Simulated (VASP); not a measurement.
GaAs: space group P6_3mc (No. 186), a = 4.003 Å, b = 4.003 Å, c = 6.600 Å, α = 90.00°, β = 90.00°, γ = 120.00°. Source: coordinates from a relaxation with VASP Kohn-Sham DFT of a periodic cell, PBE with D3(BJ), VASP PAW PBE potentials, recommended in VASP 6.6.1. Forms under 0.4 % of the area are left out. Forms are taken in the Laue class: a face and its opposite count as one form.

> Which faces does the BFDH rule predict for this crystal?

The forms computed, by share of the surface:

```json
{"form": "{100}", "faces": "6", "d (Å)": "3.467", "share of area (%)": "40.4"}
{"form": "{101}", "faces": "12", "d (Å)": "3.069", "share of area (%)": "39.4"}
{"form": "{002}", "faces": "2", "d (Å)": "3.300", "share of area (%)": "20.2"}
```

The crystal is roughly equant (blocky). Widths along a, b and c stand as 1.00 : 1.00 : 0.91.

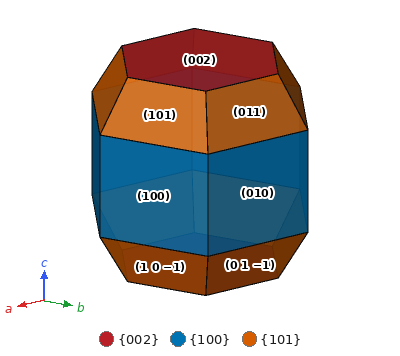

The computed shape, faces indexed. The rule is geometric and ignores bonding and growth conditions.

Run time: the PBE+D3(BJ) cell relaxation behind this (4 atoms in its input) took 2.7 min of wall time on one MPI rank of Intel Xeon Platinum 8488C (Sapphire Rapids). Launch command: `mpirun -np 1 vasp_std > vasp.out`. The host was shared with other jobs.
